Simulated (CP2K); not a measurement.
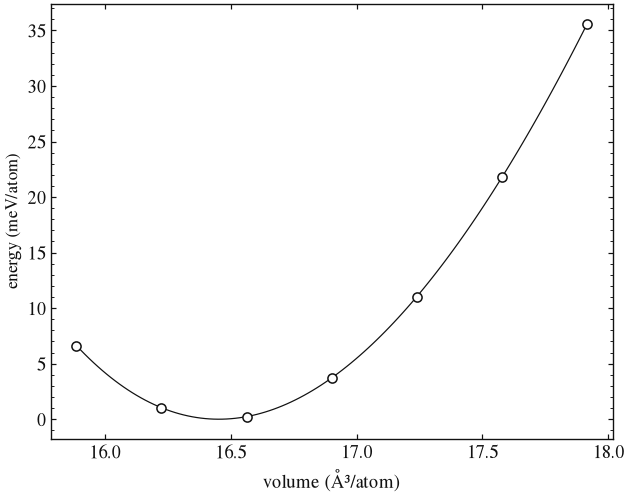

The plot gives the computed energy against volume.

Method: DFT in Gaussian orbitals with a plane-wave density, no spin polarisation; energies at scaled volumes of the given cell, shape and fractions fixed, counted from the fit's minimum, third-order Birch-Murnaghan fit (CP2K 2026.2). Level: LDA.

Q: For which of these solids was it computed?
A. CdTe, F-43m (No. 216)
B. SrO, Fm-3m (No. 225)
C. BaZrO₃, Pm-3m (No. 221)

A: B, SrO: energy from 0.24 meV/atom to 35.57 meV/atom, V0 16.45 Å³/atom, B0 102 GPa. The others give: BaZrO₃, energy from 0.63 meV/atom to 55.79 meV/atom, V0 14.3 Å³/atom, B0 175 GPa; CdTe, energy from 0.36 meV/atom to 27.54 meV/atom, V0 33.29 Å³/atom, B0 46.3 GPa.

Time and hardware: 3 timed runs behind this (LDA equation of state) needed 4.3 to 6.5 min of wall time each, on 1 to 4 threads of AMD EPYC 7R43 (Zen 3) or Intel Xeon Platinum 8488C (Sapphire Rapids). Shared hosts.
